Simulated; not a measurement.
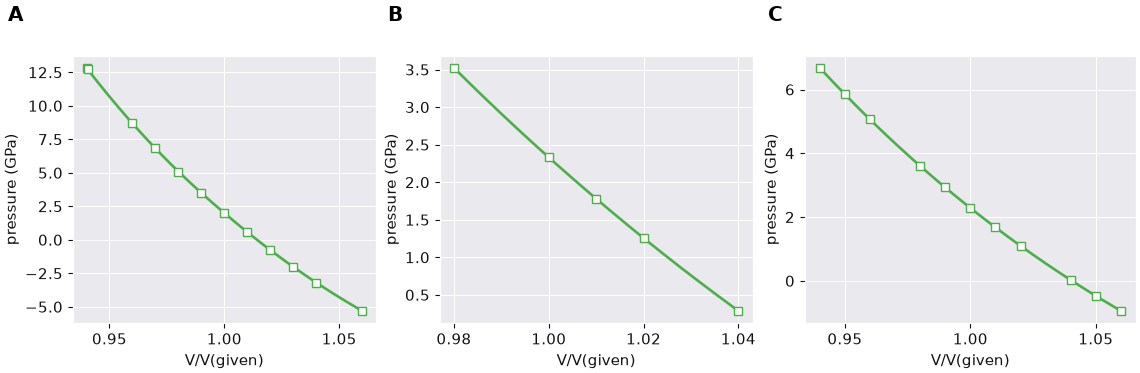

Each panel shows the pressure against V/V(given) for one of these solids: Au, P6_3/mmc (No. 194), 17.8 Å³/atom; PbS, Fm-3m (No. 225), 26.1 Å³/atom; PbSe, Fm-3m (No. 225), 28.7 Å³/atom.

Computed with an electronic-structure code: periodic Kohn-Sham DFT of a crystal at fixed atoms, scaled to the stated factor times the given cell; pressure positive in compression, energy less spherical unpolarised free atoms. Level: PBE, no spin-orbit coupling.

Which panel belongs to which solid?

Answer. A is Au (pressure from −5.3 GPa to 12.8 GPa); B is PbSe (pressure from 0.287 GPa to 3.523 GPa); C is PbS (pressure from −0.942 GPa to 6.680 GPa).

For Au, limits of the calculation: field gradient without spin-orbit coupling on heavy atoms; no gap: field gradients move with the k mesh; no spin-orbit coupling on heavy atoms; the atomic fractions, and in a volume scan the shape, are frozen while scaling, which makes layered, chain and framework solids too stiff.

For PbS, limits of the calculation: no spin-orbit coupling on heavy atoms; small gap, it may come from the mesh.

For PbSe, limits of the calculation: no spin-orbit coupling on heavy atoms; small gap, it may come from the mesh; the volumes run don't bracket the minimum of the energy, so any equilibrium value is extrapolated.

Time and hardware: 28 timed runs behind this (inputs of 2 atoms) took 2.8 to 13 s of wall time each (median 4.2 s), on one thread of various Arm Neoverse and Intel Xeon processors. Launch command: `dft run input.yaml --threads 1 --pin off --max-ram 3072MiB --backend cpu --events-out ev --progress --plain --runs-dir out`. The hosts were shared with other jobs. The program was a development build.
